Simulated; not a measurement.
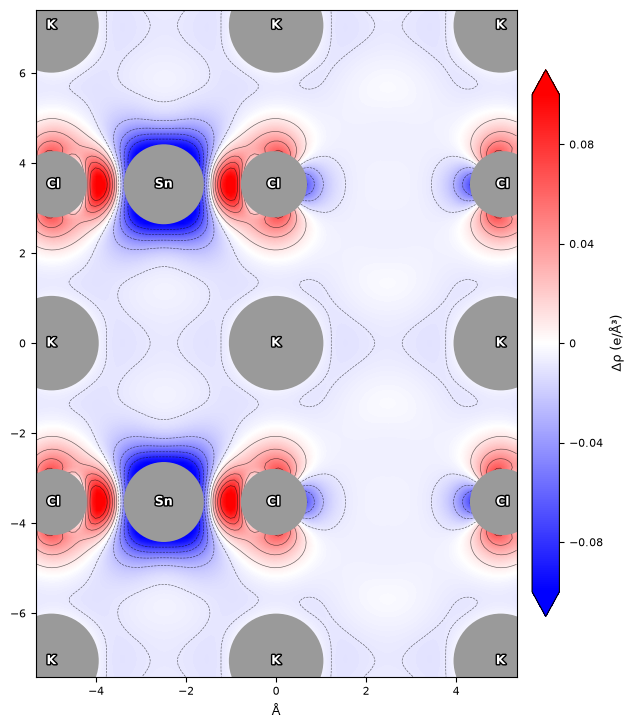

The picture shows: K₂SnCl₆. Bonding charge density, ρ(crystal) − Σ ρ(neutral atoms): a map on the (110) plane of the conventional cell, with grey discs over the atomic cores. Cores are masked to 1.0 Å (K), 0.9 Å (Sn) and 0.7 Å (Cl).

Space group Fm-3m.

Method: DFT PBE, scalar-relativistic, plane waves, PAW.

Core electrons are frozen (PAW), so the fields are smoothed inside the atomic spheres.

```
K Sn Cl
1.0
     9.98300    0.00000    0.00000
     0.00000    9.98300    0.00000
     0.00000    0.00000    9.98300
K Sn Cl
8 4 24
Direct
  0.25000 0.25000 0.25000
  0.75000 0.75000 0.25000
  0.75000 0.25000 0.75000
  0.25000 0.75000 0.75000
  0.75000 0.25000 0.25000
  0.25000 0.75000 0.25000
  0.25000 0.25000 0.75000
  0.75000 0.75000 0.75000
  0.00000 0.00000 0.00000
  0.50000 0.50000 0.00000
  0.50000 0.00000 0.50000
  0.00000 0.50000 0.50000
  0.24500 0.00000 0.00000
  0.74500 0.50000 0.00000
  0.74500 0.00000 0.50000
  0.24500 0.50000 0.50000
  0.00000 0.24500 0.00000
  0.50000 0.74500 0.00000
  0.50000 0.24500 0.50000
  0.00000 0.74500 0.50000
  0.75500 0.00000 0.00000
  0.25500 0.50000 0.00000
  0.25500 0.00000 0.50000
  0.75500 0.50000 0.50000
  0.50000 0.25500 0.00000
  0.00000 0.75500 0.00000
  0.00000 0.25500 0.50000
  0.50000 0.75500 0.50000
  0.00000 0.00000 0.24500
  0.50000 0.50000 0.24500
  0.50000 0.00000 0.74500
  0.00000 0.50000 0.74500
  0.50000 0.00000 0.25500
  0.00000 0.50000 0.25500
  0.00000 0.00000 0.75500
  0.50000 0.50000 0.75500
```

**Read the map: where is density gained and where lost?**

Cl–Sn (2.45 Å): Δρ is +0.07 e/Å³ at the midpoint.
Cl–K (3.53 Å): Δρ is about zero at the midpoint, so little or no bond charge builds up halfway.
Over the whole cell, outside the masked cores, the largest gain, 0.11 e/Å³, lies 1.0 Å from a chlorine nucleus and 1.5 Å from a tin one, and the largest loss lies at the edge of the masked core of Sn.
The rearranged charge, half the integral of |Δρ|, is about 0.19 e an atom.
Bader charges: K +0.89, Sn +1.99 and Cl −0.63 e.

**Does the calculation give a gap?**

It is gapped, with a Kohn–Sham gap of 2.4 eV on the k-point mesh.

Run time: 50 s on 1 thread of Arm Neoverse V2 (shared host), peak memory 0.51 GiB.
